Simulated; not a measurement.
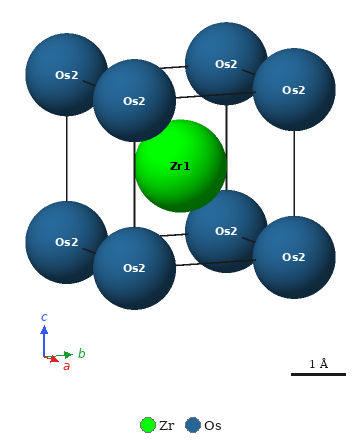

Figure 1. The input geometry of the first run (spheres-only view of the cell of the calculation, seen slightly off an axis; atoms are numbered from 1 in the order of the input).

# ZrOs: one change and its effect

System: ZrOs (P4/mmm, 2 atoms in the cell).
Method of the first run: DFT, LDA, all-electron LAPW, scalar-relativistic, no spin polarisation.

The structure derives from an entry of the Crystallography Open Database. Text and figures count atoms from 1; the logs count them from 0 in places.

## Input, the first run
```yaml
crystal:
  lattice:
    - [3.263, 0.0, 0.0]
    - [0.0, 3.263, 0.0]
    - [0.0, 0.0, 3.19774]
  atoms:
    - { symbol: Zr, position: [0.5, 0.5, 0.5] }
    - { symbol: Os, position: [0.0, 0.0, 0.0] }
kpoints:
  mp_grid: { grid: [13, 13, 13] }
  band_path:
    path:
      - [0.0, 0.0, 0.0]
      - [0.0, 0.5, 0.0]
      - [0.5, 0.5, 0.0]
      - [0.0, 0.0, 0.0]
      - [0.0, 0.0, 0.5]
      - [0.0, 0.5, 0.5]
      - [0.5, 0.5, 0.5]
      - [0.0, 0.0, 0.5]
      - [0.0, 0.5, 0.0]
    npoints: 5
scf:
  occupations: { method: fermi_dirac, width: 0.03 }
hamiltonian:
  xc: lda
  pseudopotentials: { kind: all_electron, lapw: { basis_error: 0.00025 } }
output:
  forces: true
  stress: true
  eigenvalues: true
```

Launched with:
```bash
dft run input.yaml --threads 1 --pin off --max-ram 3072MiB --backend cpu --events-out ev --progress --plain --runs-dir out
```

Hardware: 1 thread of Arm Neoverse V1, 24 GiB of memory available, shared host.

## Output, shortened to warnings, some set-up lines, iterations and results (the first run)
```
Basis set: ecut = 274.069449760678 eV, 365 PW (Γ), exchange–correlation at level 2
Symmetry: 16 space group operations
k-points: 196 of 2197
Initial density: superposition of atomic densities (chi_scale 0.1, normalization cell, long waves kept (reshape's long-wave potential 0.00 eV rms))
[...]
SCF iter   1: F=—  HF=-566982.245038 eV  |F-HF|=—  |Δ(HF+E_count)|=         —  Δρ=2.78e-2  dr2=3.47e-1  ethr=4.95e-4  ⟨swp⟩=2.5  Hψ=50473  notcnv=0
SCF iter   2: F=—  HF=-566982.032730 eV  |F-HF|=—  |Δ(HF+E_count)|=   2.12e-1  Δρ=2.05e-2  dr2=2.65e-1  ethr=4.95e-4  ⟨swp⟩=2.0  Hψ=26056  notcnv=0
SCF iter   3: F=—  HF=-566982.023059 eV  |F-HF|=—  |Δ(HF+E_count)|=   9.67e-3  Δρ=1.06e-2  dr2=3.12e-2  ethr=3.78e-4  ⟨swp⟩=2.0  Hψ=24849  notcnv=0
SCF iter   4: F=—  HF=-566981.974622 eV  |F-HF|=—  |Δ(HF+E_count)|=   4.84e-2  Δρ=8.73e-3  dr2=5.18e-2  ethr=4.45e-5  ⟨swp⟩=2.0  Hψ=26007  notcnv=0
SCF iter   5: F=—  HF=-566981.969456 eV  |F-HF|=—  |Δ(HF+E_count)|=         —  Δρ=2.15e-3  dr2=2.32e-3  ethr=3.32e-6  ⟨swp⟩=2.0  Hψ=40317  notcnv=0
SCF iter   6: F=—  HF=-566981.968948 eV  |F-HF|=—  |Δ(HF+E_count)|=   5.09e-4  Δρ=9.08e-4  dr2=2.28e-4  ethr=3.32e-6  ⟨swp⟩=2.0  Hψ=24693  notcnv=0
SCF iter   7: F=—  HF=-566981.968879 eV  |F-HF|=—  |Δ(HF+E_count)|=   6.82e-5  Δρ=5.55e-4  dr2=1.42e-4  ethr=3.26e-7  ⟨swp⟩=2.0  Hψ=24693  notcnv=0
SCF iter   8: F=—  HF=-566981.968866 eV  |F-HF|=—  |Δ(HF+E_count)|=   1.38e-5  Δρ=2.48e-4  dr2=3.09e-5  ethr=2.03e-7  ⟨swp⟩=2.0  Hψ=24693  notcnv=0
SCF iter   9: F=—  HF=-566981.968862 eV  |F-HF|=—  |Δ(HF+E_count)|=   3.41e-6  Δρ=3.48e-5  dr2=5.10e-7  ethr=4.42e-8  ⟨swp⟩=2.0  Hψ=24693  notcnv=0
SCF iter  10: F=-566981.968862 eV  HF=-566981.968862 eV  |F-HF|=8.27e-9  |Δ(HF+E_count)|=   2.83e-8  Δρ=7.98e-6  dr2=2.36e-8  ethr=7.29e-10  ⟨swp⟩=2.0  Hψ=24693  notcnv=0
SCF 1 converged in 10 iterations: F = -566981.968862 eV  dr2 = 2.36e-8
NSCF: frozen V_eff on 41 k-points
SCF converged after 10 iterations
Free energy (F): -566981.968862 eV
Harris-Foulkes:  -566981.968862 eV  (|F-HF|=8.27e-9)
Internal energy: -566981.967180 eV  (E = F + TS)
E sigma→0 (E₀):  -566981.968021 eV
Entropy (-TS):   -0.001682 eV (-0.841 meV/atom)
Fermi energy:    24.010965 eV
--- Per-component energies (eV) ---
  E_band       = -6722.247496
  E_kinetic    = 629877.975688
  E_xc         = -11995.628844
  E_electrostatic = -1184864.314024  (all electrons and nuclei)
  E_smearing   = -0.001682  (= −TS)
  E_closure    = 0.000000  (closes the sum)
  E_atoms      = -566960.348418  (free atoms, spherical and without spin; not in F)
  Σ components = -566981.968862   (vs F -566981.968862, Δ=0.00e0)
  Basis errors (estimates in eV, not in F): energy 6.0e-5 per atom: plane waves 5.0e-5 (2.6e-5 summed), levels above the bands 1.2e-126, relativity 6.8e-9, radial functions 1.1e-5, core shells 8.4e-8; eigenvalues (radial functions only) 6.4e-7; not estimated: angular momenta, meshes, grids; target …
--- Forces (eV/Å), atoms counted from 1 ---
  atom   1  Zr    -0.00000000     0.00000000     0.00000000
  atom   2  Os    -0.00000000    -0.00000000     0.00000000
  max |Σ_I F_I| component: 9.47e-30 eV/Å
--- Stress (GPa, compression-positive) ---
       -4.604825       0.000000       0.000000
        0.000000      -4.604825       0.000000
        0.000000       0.000000      -0.251295
  P = ⅓ Tr σ = -3.1536 GPa (-31.536 kbar)
```

The second run used a changed input.

## The two runs side by side

| quantity | the first run | the second run |
| --- | --- | --- |
| outcome | converged | converged |
| free energy per atom (eV) | −283490.9844 | −283490.9660 |
| energy per atom, smearing taken to zero (eV) | −283490.9840 | −283490.9655 |
| pressure (GPa) | −3.15 | −9.42 |
| volume per atom (Å³) | 17.02 | 17.54 |
| largest force (eV/Å) | 0.000 | 0.000 |
| SCF iterations | 10 | 10 |
| irreducible k-points | 196 | 196 |
| plane waves at Γ | 365 | 365 |
| wall time (shared host) | 1.8 min | 1.8 min |

Which change of the input explains these differences?

The change (lines with − go, lines with + come):
```diff
-    - [0.0, 0.0, 3.19774]
+    - [0.0, 0.0, 3.29563]
```

With the same functional and potentials, the second run lies 18.4 meV per atom higher. The pressure goes from −3.15 to −9.42 GPa. The volume per atom goes from 17.02 to 17.54 Å³. The number of SCF iterations is the same.

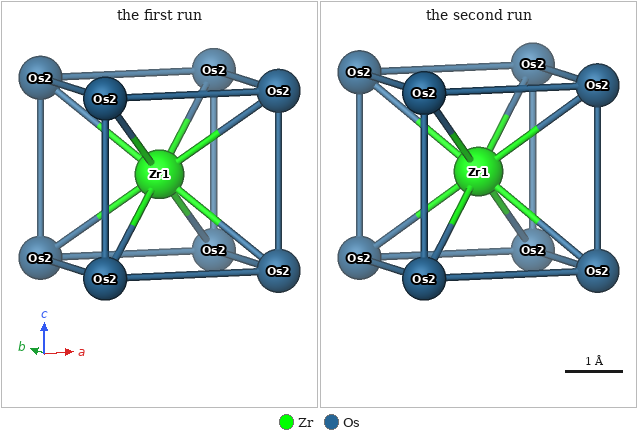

Figure 2. The two input geometries at one scale (ball-and-stick view of the cell of the calculation, seen slightly off an axis). The atoms keep their places relative to the cell (all moves are under 0.005 Å). The drawn cell changes as follows: a = b stay at 3.263 Å, c 3.198 → 3.296 Å (+3.1 %); the volume changes by +3.1 %. Among the contacts that change: Zr1–Zr1 3.198 → 3.296 Å, Os2–Os2 3.198 → 3.296 Å, Zr1–Os2 2.807 → 2.835 Å.

## Output, shortened to warnings, some set-up lines, iterations and results (the second run)
```
Basis set: ecut = 268.21345403334743 eV, 365 PW (Γ), exchange–correlation at level 2
Symmetry: 16 space group operations
k-points: 196 of 2197
Initial density: superposition of atomic densities (chi_scale 0.1, normalization cell, long waves kept (reshape's long-wave potential 0.00 eV rms))
[...]
SCF iter   1: F=—  HF=-566982.224175 eV  |F-HF|=—  |Δ(HF+E_count)|=         —  Δρ=2.82e-2  dr2=3.90e-1  ethr=5.56e-4  ⟨swp⟩=2.5  Hψ=50364  notcnv=0
SCF iter   2: F=—  HF=-566981.992799 eV  |F-HF|=—  |Δ(HF+E_count)|=   2.31e-1  Δρ=1.98e-2  dr2=2.54e-1  ethr=5.56e-4  ⟨swp⟩=2.0  Hψ=26065  notcnv=0
SCF iter   3: F=—  HF=-566981.987287 eV  |F-HF|=—  |Δ(HF+E_count)|=   5.51e-3  Δρ=1.04e-2  dr2=3.33e-2  ethr=3.63e-4  ⟨swp⟩=2.0  Hψ=24848  notcnv=0
SCF iter   4: F=—  HF=-566981.939043 eV  |F-HF|=—  |Δ(HF+E_count)|=   4.82e-2  Δρ=9.16e-3  dr2=6.11e-2  ethr=4.75e-5  ⟨swp⟩=2.0  Hψ=26034  notcnv=0
SCF iter   5: F=—  HF=-566981.932486 eV  |F-HF|=—  |Δ(HF+E_count)|=         —  Δρ=2.44e-3  dr2=3.56e-3  ethr=4.75e-5  ⟨swp⟩=2.0  Hψ=22912  notcnv=0
SCF iter   6: F=—  HF=-566981.932103 eV  |F-HF|=—  |Δ(HF+E_count)|=   3.84e-4  Δρ=9.53e-4  dr2=2.90e-4  ethr=4.14e-7  ⟨swp⟩=2.0  Hψ=41592  notcnv=0
SCF iter   7: F=—  HF=-566981.932041 eV  |F-HF|=—  |Δ(HF+E_count)|=   6.15e-5  Δρ=5.78e-4  dr2=1.57e-4  ethr=4.14e-7  ⟨swp⟩=2.0  Hψ=24712  notcnv=0
SCF iter   8: F=—  HF=-566981.932028 eV  |F-HF|=—  |Δ(HF+E_count)|=   1.33e-5  Δρ=2.52e-4  dr2=3.25e-5  ethr=2.25e-7  ⟨swp⟩=2.0  Hψ=24712  notcnv=0
SCF iter   9: F=—  HF=-566981.932025 eV  |F-HF|=—  |Δ(HF+E_count)|=   3.17e-6  Δρ=3.70e-5  dr2=6.19e-7  ethr=4.64e-8  ⟨swp⟩=2.0  Hψ=24712  notcnv=0
SCF iter  10: F=-566981.932025 eV  HF=-566981.932025 eV  |F-HF|=1.09e-8  |Δ(HF+E_count)|=   3.99e-8  Δρ=8.92e-6  dr2=2.84e-8  ethr=8.85e-10  ⟨swp⟩=2.0  Hψ=24712  notcnv=0
SCF 1 converged in 10 iterations: F = -566981.932025 eV  dr2 = 2.84e-8
NSCF: frozen V_eff on 41 k-points
SCF converged after 10 iterations
Free energy (F): -566981.932025 eV
Harris-Foulkes:  -566981.932025 eV  (|F-HF|=1.09e-8)
Internal energy: -566981.929895 eV  (E = F + TS)
E sigma→0 (E₀):  -566981.930960 eV
Entropy (-TS):   -0.002129 eV (-1.065 meV/atom)
Fermi energy:    23.180939 eV
--- Per-component energies (eV) ---
  E_band       = -6780.649549
  E_kinetic    = 629873.682252
  E_xc         = -11994.550622
  E_electrostatic = -1184861.061525  (all electrons and nuclei)
  E_smearing   = -0.002129  (= −TS)
  E_closure    = 0.000000  (closes the sum)
  E_atoms      = -566960.348418  (free atoms, spherical and without spin; not in F)
  Σ components = -566981.932025   (vs F -566981.932025, Δ=0.00e0)
  Basis errors (estimates in eV, not in F): energy 5.7e-5 per atom: plane waves 4.9e-5 (2.6e-5 summed), levels above the bands 5.1e-120, relativity 6.5e-9, radial functions 7.8e-6, core shells 6.3e-8; eigenvalues (radial functions only) 8.1e-7; not estimated: angular momenta, meshes, grids; target …
--- Forces (eV/Å), atoms counted from 1 ---
  atom   1  Zr    -0.00000000    -0.00000000     0.00000000
  atom   2  Os    -0.00000000     0.00000000     0.00000000
  max |Σ_I F_I| component: 2.96e-30 eV/Å
--- Stress (GPa, compression-positive) ---
       -8.806020       0.000000       0.000000
        0.000000      -8.806020       0.000000
        0.000000       0.000000     -10.651398
  P = ⅓ Tr σ = -9.4211 GPa (-94.211 kbar)
```

For both runs: Spin–orbit coupling is left out, which matters for Os. For the second run: The cell is under a tension of 9.4 GPa at this level, so it is not at its volume of zero pressure.
